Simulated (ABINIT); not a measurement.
Geometry relaxation, with input and output: Ta (part 1 of 3)

- system: Ta (P6₃/mmc, 2 atoms in the cell)
- method: Kohn-Sham DFT of a periodic cell, LDA, PseudoDojo NC SR LDA v0.4.1 standard, no spin polarisation (ABINIT 10.8.3)

The structure derives from a Materials Project entry.

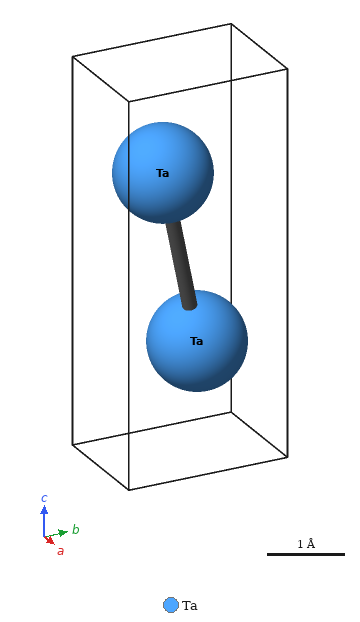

*The input geometry (ball-and-stick view of the cell of the calculation, seen slightly off an axis). An atom can appear more than once, as a periodic image.*

Near neighbours in the periodic cell (some may lie outside the picture): Ta has 12 Ta at 2.90 to 3.08 Å.

## Key numbers

- outcome: converged
- space group (tolerance 0.01 Å): P6₃/mmc (194)
- electrons treated: 26
- free energy: −3545.8189 eV
- Fermi energy: 13.974 eV
- gap on the k-point mesh: none (metallic)
- pressure: 0.00 GPa
- final volume: 35.16 Å³
- largest force (length of the vector) at the end: under 0.001 eV/Å
- final cell: a = 2.838 Å, b = 2.838 Å, c = 5.040 Å, α = 90.00°, β = 90.00°, γ = 120.00°
- hardware: 1 thread of Arm Neoverse V2, 24 GiB of memory available, shared host
- wall time: 3.3 min
- peak memory: 0.08 GiB

Spin–orbit coupling is left out, which matters for Ta.

## The input
```
pp_dirpath "./"
pseudos "Ta.upf"

acell 5.4809088767 5.4809088767 9.7628429448
rprim
     1.0000000000     0.0000000000     0.0000000000
    -0.5000000000     0.8660254038     0.0000000000
     0.0000000000     0.0000000000     1.0000000000
ntypat 1
znucl 73
natom 2
typat 1 1
chkprim 0
chksymtnons 0
tolsym 1.0e-6
xred
            1/3            2/3            1/4
            2/3            1/3            3/4

ecut 29.0
ecutsm 0.5

kptopt 1
ngkpt 8 8 4
nshiftk 1
shiftk 0.0 0.0 0.0

ixc 7

nband 17
occopt 3
tsmear 0.05 eV

nstep 80
tolvrs 1.0e-12

iomode 3
prteig 0
prtebands 0
prtwf 0
prtden 0

ionmov 2
optcell 2
ntime 50
tolmxf 2.0e-5
dilatmx 1.08
```

Command:
```bash
abinit run.abi > log 2>&1
```

## Output
```
.Version 10.8.3 of ABINIT
 Symmetries : space group P6_3/m m c (#194); Bravais hP (primitive hexag.)
================================================================================
 Values of the parameters that define the memory need of the present run
     intxc =       0    ionmov =       2      iscf =       7    lmnmax =       8
     lnmax =       8     mgfft =      54  mpssoang =       4    mqgrid =    3001
     natom =       2  nloc_mem =       1    nspden =       1   nspinor =       1
    nsppol =       1      nsym =      24    n1xccc =    2501    ntypat =       1
    occopt =       3   xclevel =       1
       mpw =        2404          nfft =       48600          nkpt =          30
================================================================================
================================================================================

--------------------------------------------------------------------------------
------------- Echo of variables that govern the present computation ------------
--------------------------------------------------------------------------------
 -outvars: echo values of preprocessed input variables --------
            acell      5.4809088767E+00  5.4809088767E+00  9.7628429448E+00 Bohr
              amu      1.80947900E+02
          chkprim           0
      chksymtnons           0
          dilatmx      1.08000000E+00
             ecut      2.90000000E+01 Hartree
           ecutsm      5.00000000E-01 Hartree
           ionmov           2
              ixc           7
         kptrlatt        8    0    0      0    8    0      0    0    4
          kptrlen      3.90513718E+01
            natom           2
            nband          17
            ngfft          30      30      54
             nkpt          30
            nstep          80
             nsym          24
            ntime          50
           ntypat           1
           occopt           3
          optcell           2
           prtden           0
        prtebands           0
           prteig           0
            prtwf           0
            rprim      1.0000000000E+00  0.0000000000E+00  0.0000000000E+00
                      -5.0000000000E-01  8.6602540380E-01  0.0000000000E+00
                       0.0000000000E+00  0.0000000000E+00  1.0000000000E+00
          spgroup         194
           tolmxf      2.00000000E-05
           tolsym      1.00000000E-06
           tolvrs      1.00000000E-12
           tsmear      1.83746611E-03 Hartree
            typat      1  1
           xangst     -4.9332597775E-17  1.6745305958E+00  1.2915684991E+00
                       1.4501860353E+00  8.3726529788E-01  3.8747054974E+00
            xcart     -9.3225098874E-17  3.1644042154E+00  2.4407107362E+00
                       2.7404544384E+00  1.5822021077E+00  7.3221322086E+00
             xred      3.3333333333E-01  6.6666666667E-01  2.5000000000E-01
                       6.6666666667E-01  3.3333333333E-01  7.5000000000E-01
            znucl       73.00000

================================================================================

 chkinp: Checking input parameters for consistency.

================================================================================
== DATASET  1 ==================================================================

--- !DatasetInfo
iteration_state: {dtset: 1, }
dimensions: {natom: 2, nkpt: 30, mband: 17, nsppol: 1, nspinor: 1, nspden: 1, mpw: 2404, }
cutoff_energies: {ecut:  29.0, pawecutdg:  -1.0, }
electrons: {nelect:   2.60000000E+01, charge:   0.00000000E+00, occopt:   3.00000000E+00, tsmear:   1.83746611E-03, }
meta: {optdriver: 0, ionmov: 2, optcell: 2, iscf: 7, paral_kgb: 0, }
...

 Exchange-correlation functional for the present dataset will be:
  LDA: Perdew-Wang 92 LSD fit to Ceperley-Alder data - ixc=7
  J.P.Perdew and Y.Wang, PRB 45, 13244 (1992)

 Real(R)+Recip(G) space primitive vectors, cartesian coordinates (Bohr,Bohr^-1):
 R(1)=  5.4809089  0.0000000  0.0000000  G(1)=  0.1824515  0.1053384  0.0000000
 R(2)= -2.7404544  4.7466063  0.0000000  G(2)=  0.0000000  0.2106768  0.0000000
 R(3)=  0.0000000  0.0000000  9.7628429  G(3)=  0.0000000  0.0000000  0.1024292
 Unit cell volume ucvol=  2.5398736E+02 bohr^3
 Angles (23,13,12)=  9.00000000E+01  9.00000000E+01  1.20000000E+02 degrees

 getcut: wavevector=  0.0000  0.0000  0.0000  ngfft=  30  30  54
         ecut(hartree)=     33.826   => boxcut(ratio)=   2.09220

--- Pseudopotential description ------------------------------------------------
- pspini: atom type   1  psp file is ./Ta.upf
  73.00000  13.00000  180309                  znucl, zion, pspdat
12 -1012 3 -1 1432                            pspcod,pspxc,lmax,lloc,mmax
     nproj     2     2     2     2

   1.12594883E+03                                ecore*ucvol(ha*bohr**3)
--------------------------------------------------------------------------------

================================================================================

=== [ionmov= 2] Broyden-Fletcher-Goldfarb-Shanno method (forces)
================================================================================

--- Iteration: ( 1/50) Internal Cycle: (1/1)
--------------------------------------------------------------------------------

---SELF-CONSISTENT-FIELD CONVERGENCE--------------------------------------------

--- !BeginCycle
iteration_state: {dtset: 1, itime: 1, icycle: 1, }
solver: {iscf: 7, nstep: 80, nline: 4, wfoptalg: 0, }
tolerances: {tolvrs: 1.00E-12, }
...

     iter   Etot(hartree)      deltaE(h)  residm     vres2
 ETOT  1  -130.23617821160    -1.302E+02 1.595E-01 2.776E+01
 ETOT  2  -130.30242724338    -6.625E-02 6.746E-03 7.273E-01
 ETOT  3  -130.30261618189    -1.889E-04 3.556E-03 5.695E-03
 ETOT  4  -130.30261820236    -2.020E-06 1.869E-03 4.860E-05
 ETOT  5  -130.30261826498    -6.262E-08 1.473E-03 3.646E-06
 ETOT  6  -130.30261826914    -4.157E-09 1.080E-03 1.025E-08
 ETOT  7  -130.30261826936    -2.202E-10 6.310E-04 1.971E-09
 ETOT  8  -130.30261826937    -1.677E-11 8.766E-04 2.002E-10
 ETOT  9  -130.30261826937    -1.450E-12 1.513E-04 9.068E-13

 At SCF step    9       vres2   =  9.07E-13 < tolvrs=  1.00E-12 =>converged.

 Cartesian components of stress tensor (hartree/bohr^3)
  sigma(1 1)=  4.53032938E-04  sigma(3 2)=  0.00000000E+00
  sigma(2 2)=  4.53032938E-04  sigma(3 1)=  0.00000000E+00
  sigma(3 3)=  3.99273561E-04  sigma(2 1)=  0.00000000E+00

--- !ResultsGS
iteration_state: {dtset: 1, itime: 1, icycle: 1, }
comment   : Summary of ground state results
lattice_vectors:
- [  5.4809089,   0.0000000,   0.0000000, ]
- [ -2.7404544,   4.7466063,   0.0000000, ]
- [  0.0000000,   0.0000000,   9.7628429, ]
lattice_lengths: [   5.48091,    5.48091,    9.76284, ]
lattice_angles: [ 90.000,  90.000, 120.000, ] # degrees, (23, 13, 12)
lattice_volume:   2.5398736E+02
convergence: {deltae: -1.450E-12, res2:  9.068E-13, residm:  1.513E-04, diffor: null, }
etotal    :  -1.30302618E+02
entropy   :   0.00000000E+00
fermie    :   4.74611097E-01
cartesian_stress_tensor: # hartree/bohr^3
- [  4.53032938E-04,   0.00000000E+00,   0.00000000E+00, ]
- [  0.00000000E+00,   4.53032938E-04,   0.00000000E+00, ]
- [  0.00000000E+00,   0.00000000E+00,   3.99273561E-04, ]
pressure_GPa:  -1.2801E+01
xred      :
- [  3.3333E-01,   6.6667E-01,   2.5000E-01, Ta]
- [  6.6667E-01,   3.3333E-01,   7.5000E-01, Ta]
cartesian_forces: # hartree/bohr
- [ -3.68457853E-29,  -2.12729241E-29,  -2.69341253E-31, ]
- [  3.68457853E-29,   2.12729241E-29,   2.69341253E-31, ]
force_length_stats: {min:   4.25467007E-29, max:   4.25467007E-29, mean:   4.25467007E-29, }
...

 Integrated electronic density in atomic spheres:
 ------------------------------------------------
 Atom  Sphere_radius  Integrated_density
    1        2.00000          9.25575039
    2        2.00000          9.25575039

---OUTPUT-----------------------------------------------------------------------

 Cartesian coordinates (xcart) [bohr]
 -9.32250988738836E-17  3.16440421542341E+00  2.44071073620000E+00
  2.74045443835000E+00  1.58220210771171E+00  7.32213220860000E+00
 Reduced coordinates (xred)
  3.33333333333333E-01  6.66666666666667E-01  2.50000000000000E-01
  6.66666666666667E-01  3.33333333333333E-01  7.50000000000000E-01
 Cartesian forces (fcart) [Ha/bohr]; max,rms= 3.68458E-29 2.45643E-29 (free atoms)
 -3.68457853030701E-29 -2.12729240628484E-29 -2.69341252912122E-31
  3.68457853030701E-29  2.12729240628484E-29  2.69341252912122E-31
 Gradient of E wrt nuclear positions in reduced coordinates (gred)
  2.01948391736579E-28 -8.89724929964359E-45  2.62953635073671E-30
 -2.01948391736579E-28  8.89724929964359E-45 -2.62953635073671E-30
 Scale of Primitive Cell (acell) [bohr]
  5.48090887670000E+00  5.48090887670000E+00  9.76284294480000E+00
 Real space primitive translations (rprimd) [bohr]
  5.48090887670000E+00  0.00000000000000E+00  0.00000000000000E+00
 -2.74045443835000E+00  4.74660632313512E+00  0.00000000000000E+00
  0.00000000000000E+00  0.00000000000000E+00  9.76284294480000E+00
 Unitary Cell Volume (ucvol) [Bohr^3]=  2.53987356537953E+02
 Angles (23,13,12)= [degrees]
  9.00000000000000E+01  9.00000000000000E+01  1.19999999999554E+02
 Lengths [Bohr]
  5.48090887670000E+00  5.48090887677386E+00  9.76284294480000E+00
 Stress tensor in cartesian coordinates (strten) [Ha/bohr^3]
  4.53032938422526E-04  0.00000000000000E+00  0.00000000000000E+00
  0.00000000000000E+00  4.53032937778999E-04  0.00000000000000E+00
  0.00000000000000E+00  0.00000000000000E+00  3.99273560529548E-04
 Total energy (etotal) [Ha]= -1.30302618269374E+02

--- Iteration: ( 2/50) Internal Cycle: (1/1)
--------------------------------------------------------------------------------

---SELF-CONSISTENT-FIELD CONVERGENCE--------------------------------------------

--- !BeginCycle
iteration_state: {dtset: 1, itime: 2, icycle: 1, }
solver: {iscf: 7, nstep: 80, nline: 4, wfoptalg: 0, }
tolerances: {tolvrs: 1.00E-12, }
...

     iter   Etot(hartree)      deltaE(h)  residm     vres2
 ETOT  1  -130.29830203856    -1.303E+02 5.002E-01 3.807E+01
 ETOT  2  -130.30543702299    -7.135E-03 1.588E-02 1.376E+00
 ETOT  3  -130.30575319210    -3.162E-04 2.312E-02 1.223E-02
 ETOT  4  -130.30575570505    -2.513E-06 1.518E-03 1.910E-04
 ETOT  5  -130.30575575308    -4.803E-08 3.591E-03 5.813E-06
 ETOT  6  -130.30575575469    -1.607E-09 2.389E-04 1.423E-08
 ETOT  7  -130.30575575469    -6.395E-12 8.395E-04 3.642E-11
 ETOT  8  -130.30575575469     7.674E-13 2.484E-04 1.187E-12
 ETOT  9  -130.30575575469     8.242E-13 2.383E-04 3.061E-14

 At SCF step    9       vres2   =  3.06E-14 < tolvrs=  1.00E-12 =>converged.

 Cartesian components of stress tensor (hartree/bohr^3)
  sigma(1 1)=  1.94122658E-04  sigma(3 2)=  0.00000000E+00
  sigma(2 2)=  1.94122657E-04  sigma(3 1)=  0.00000000E+00
  sigma(3 3)=  1.95219441E-04  sigma(2 1)=  0.00000000E+00

--- !ResultsGS
iteration_state: {dtset: 1, itime: 2, icycle: 1, }
comment   : Summary of ground state results
lattice_vectors:
- [  5.4064179,   0.0000000,   0.0000000, ]
- [ -2.7032090,   4.6820953,   0.0000000, ]
- [  0.0000000,   0.0000000,   9.6459016, ]
lattice_lengths: [   5.40642,    5.40642,    9.64590, ]
lattice_angles: [ 90.000,  90.000, 120.000, ] # degrees, (23, 13, 12)
lattice_volume:   2.4417021E+02
convergence: {deltae:  8.242E-13, res2:  3.061E-14, residm:  2.383E-04, diffor: null, }
etotal    :  -1.30305756E+02
entropy   :   0.00000000E+00
fermie    :   4.96829556E-01
cartesian_stress_tensor: # hartree/bohr^3
- [  1.94122658E-04,   0.00000000E+00,   0.00000000E+00, ]
- [  0.00000000E+00,   1.94122657E-04,   0.00000000E+00, ]
- [  0.00000000E+00,   0.00000000E+00,   1.95219441E-04, ]
pressure_GPa:  -5.7220E+00
xred      :
- [  3.3333E-01,   6.6667E-01,   2.5000E-01, Ta]
- [  6.6667E-01,   3.3333E-01,   7.5000E-01, Ta]
cartesian_forces: # hartree/bohr
- [ -7.47069114E-29,  -4.31320554E-29,  -0.00000000E+00, ]
- [  7.47069114E-29,   4.31320554E-29,  -0.00000000E+00, ]
force_length_stats: {min:   8.62641108E-29, max:   8.62641108E-29, mean:   8.62641108E-29, }
...

 Integrated electronic density in atomic spheres:
 ------------------------------------------------
 Atom  Sphere_radius  Integrated_density
    1        2.00000          9.30427876
    2        2.00000          9.30427876

---OUTPUT-----------------------------------------------------------------------

 Cartesian coordinates (xcart) [bohr]
 -9.59818184508008E-17  3.12139683525187E+00  2.41147539822404E+00
  2.70320895457189E+00  1.56069841762593E+00  7.23442619467213E+00
 Reduced coordinates (xred)
  3.33333333333333E-01  6.66666666666667E-01  2.50000000000000E-01
  6.66666666666667E-01  3.33333333333333E-01  7.50000000000000E-01
 Cartesian forces (fcart) [Ha/bohr]; max,rms= 7.47069E-29 4.98046E-29 (free atoms)
 -7.47069113525342E-29 -4.31320553789361E-29 -0.00000000000000E+00
  7.47069113525342E-29  4.31320553789361E-29 -0.00000000000000E+00
 Gradient of E wrt nuclear positions in reduced coordinates (gred)
  4.03896783473158E-28 -1.66290246997716E-44  0.00000000000000E+00
 -4.03896783473158E-28  1.66290246997716E-44 -0.00000000000000E+00
 Scale of Primitive Cell (acell) [bohr]
  5.40641790914378E+00  5.40641790921664E+00  9.64590159289617E+00
 Real space primitive translations (rprimd) [bohr]
  5.40641790914378E+00  0.00000000000000E+00  0.00000000000000E+00
 -2.70320895457189E+00  4.68209525287780E+00  0.00000000000000E+00
  0.00000000000000E+00  0.00000000000000E+00  9.64590159289617E+00
 Unitary Cell Volume (ucvol) [Bohr^3]=  2.44170214535827E+02
 Angles (23,13,12)= [degrees]
  9.00000000000000E+01  9.00000000000000E+01  1.19999999999554E+02
 Lengths [Bohr]
  5.40641790914378E+00  5.40641790921664E+00  9.64590159289617E+00
 Stress tensor in cartesian coordinates (strten) [Ha/bohr^3]
  1.94122657871564E-04  0.00000000000000E+00  0.00000000000000E+00
  0.00000000000000E+00  1.94122657185880E-04  0.00000000000000E+00
  0.00000000000000E+00  0.00000000000000E+00  1.95219441006499E-04
 Total energy (etotal) [Ha]= -1.30305755754691E+02

 Difference of energy with previous step (new-old):
           Absolute (Ha)=-3.13749E-03
           Relative     =-2.40782E-05

--- Iteration: ( 3/50) Internal Cycle: (1/1)
--------------------------------------------------------------------------------

---SELF-CONSISTENT-FIELD CONVERGENCE--------------------------------------------
```
